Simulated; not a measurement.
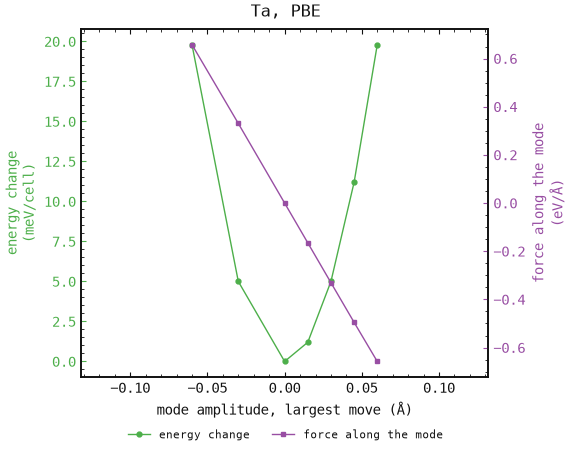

Plotted: energy change and force along the mode against mode amplitude for Ta, space group Im-3m (No. 229).

The given structure:
```yaml
crystal:
  lattice:
    - [-1.65128, 1.65128, 1.65128]
    - [1.65128, -1.65128, 1.65128]
    - [3.30256, 3.30256, 0.00000]
  atoms:
    - { symbol: Ta, position: [0.00000, 0.00000, 0.00000] }
    - { symbol: Ta, position: [0.50000, 0.50000, 0.50000] }
```

Displacement pattern for amplitude 1 (x, y, z for each atom, in the order of the cell):
```
atom      x      y     z
 Ta1   0.71  -0.71  0.00
 Ta2  -0.71   0.71  0.00
```

Method: a normal mode of the cell frozen into a crystal at growing amplitude, by plane-wave density functional theory with PAW datasets, free energies less that of the undisturbed cell; scalar-relativistic. Level: PBE, no spin polarisation.

```csv
setting,value
wave cutoff,420 eV
k mesh,18×18×10
occupations,Gaussian
smearing width,0.15 eV
k shift,"(0, 0, 0) (mesh steps)"
start,as given
```

The points at mode amplitude −0.09, −0.03, 0.06 and 0.12 follow from computed ones by symmetry.

The points at mode amplitude −0.120 Å, −0.090 Å, 0.075 Å, 0.090 Å, 0.105 Å and 0.120 Å are left out of the plot. What values does the calculation give there?

```
mode amplitude, largest move (Å)  energy change (meV/cell)  force along the mode (eV/Å)
                          -0.120                      77.2                         1.23
                          -0.090                      44.2                         0.96
                           0.075                      30.9                        -0.81
                           0.090                      44.2                        -0.96
                           0.105                      59.7                        -1.10
                           0.120                      77.2                        -1.23
```

Keep in mind: reference crystal is not relaxed.

Run times: 9 of the runs behind this (PBE single point; inputs of 2 atoms) needed 7.2 to 7.8 s of wall time each (median 7.7 s), on 2 threads of Arm Neoverse V1. Launch command: `dft run input.yaml --threads 2 --pin off --max-ram 5120MiB --backend cpu --events-out ev --progress --plain --runs-dir out`. The hosts were shared, so the times are rough. The program was a development build.
